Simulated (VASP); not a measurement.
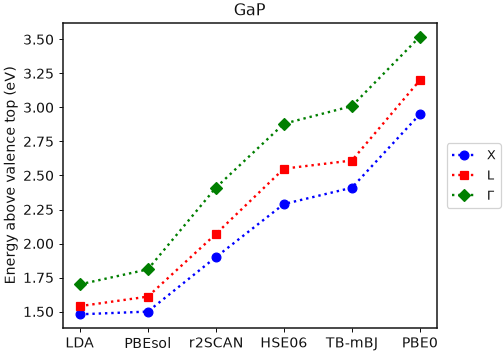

Lowest conduction level at each named k point, counted from the valence-band top at Γ, by several methods on one cell of zincblende GaP, space group F-43m (No. 216), 2 atoms in the primitive cell; cubic a = 5.437 Å. All runs are without spin-orbit coupling and carry no moments. In some of the methods the smallest gap lies off these points.

**Does HSE06 shift these levels rigidly from LDA?**

The shifts are +0.81 eV at X, +1.01 eV at L and +1.18 eV at Γ: a spread of 0.37 eV on a mean of 1.00 eV, so one shift doesn't describe them.

**How do the methods rank at X?**

From low to high: LDA 1.48, PBEsol 1.50, r2SCAN 1.90, HSE06 2.29, TB-mBJ 2.41, PBE0 2.95 eV. Too close to rank are LDA against PBEsol (different potentials and cutoffs).

| method | program | X (eV) | L (eV) | Γ (eV) |
| --- | --- | --- | --- | --- |
| LDA | VASP | 1.48 | 1.54 | 1.70 |
| PBEsol | VASP | 1.50 | 1.61 | 1.81 |
| r2SCAN | VASP | 1.90 | 2.07 | 2.41 |
| HSE06 | VASP | 2.29 | 2.55 | 2.88 |
| TB-mBJ | VASP | 2.41 | 2.61 | 3.01 |
| PBE0 | VASP | 2.95 | 3.20 | 3.52 |

Settings. LDA: VASP PAW LDA potentials, release 64 (Ga_d, P), 10×10×10 k mesh, 520 eV cutoff, Gaussian smearing of 0.03 eV (VASP 6.6.1). PBEsol: VASP PAW PBE potentials, release 64 (Ga_d, P), 10×10×10 k mesh, 600 eV cutoff, Gaussian smearing of 0.03 eV (VASP). r2SCAN: VASP PAW PBE potentials, release 64 (Ga_d, P), 10×10×10 k mesh, 520 eV cutoff, Gaussian smearing of 0.03 eV (VASP). HSE06: VASP PAW PBE potentials, release 64 (Ga_d, P), 6×6×6 k mesh, 520 eV cutoff, Gaussian smearing of 0.03 eV (VASP 6.6.1). TB-mBJ: VASP PAW PBE potentials, release 64 (Ga_d, P), 10×10×10 k mesh, 520 eV cutoff, Gaussian smearing of 0.03 eV (VASP 6.6.1). PBE0: VASP PAW PBE potentials, release 64 (Ga_d, P), 6×6×6 k mesh, 520 eV cutoff, Gaussian smearing of 0.03 eV (VASP).

The cell was relaxed beforehand with PBEsol. PBEsol, r2SCAN, HSE06, TB-mBJ and PBE0: the PAW data sets were made with another functional. LDA, PBEsol, r2SCAN and TB-mBJ: measured GaP has its conduction bottom near X; the order of its valleys hangs on the functional and the volume. LDA, GGA and most meta-GGA functionals understate gaps. HSE06 and PBE0: the k mesh is thin for exact exchange. TB-mBJ: this is a model potential built to give gaps, with no total energy. Over all k points computed the smallest gap is 1.43 eV in LDA, 1.84 eV in r2SCAN and 2.37 eV in TB-mBJ.

Wall-clock times with 2 atoms in the input: PBEsol cell relaxation, 14 s on 2 MPI ranks; LDA band structure, 32 s on one MPI rank; TB-mBJ band structure, 81 s on one MPI rank; r2SCAN band structure, 2.8 min on one MPI rank; HSE06 band structure, 5.1 min on 2 MPI ranks; PBE0 band structure, 6 min on 2 MPI ranks. They ran on Intel Xeon 6975P-C (Granite Rapids) or Intel Xeon Platinum 8559C (Emerald Rapids). Launch command of the longest: `mpirun -np 2 vasp_std > vasp.out`. This isn't a like-for-like benchmark. The hosts were shared, so the times are rough.
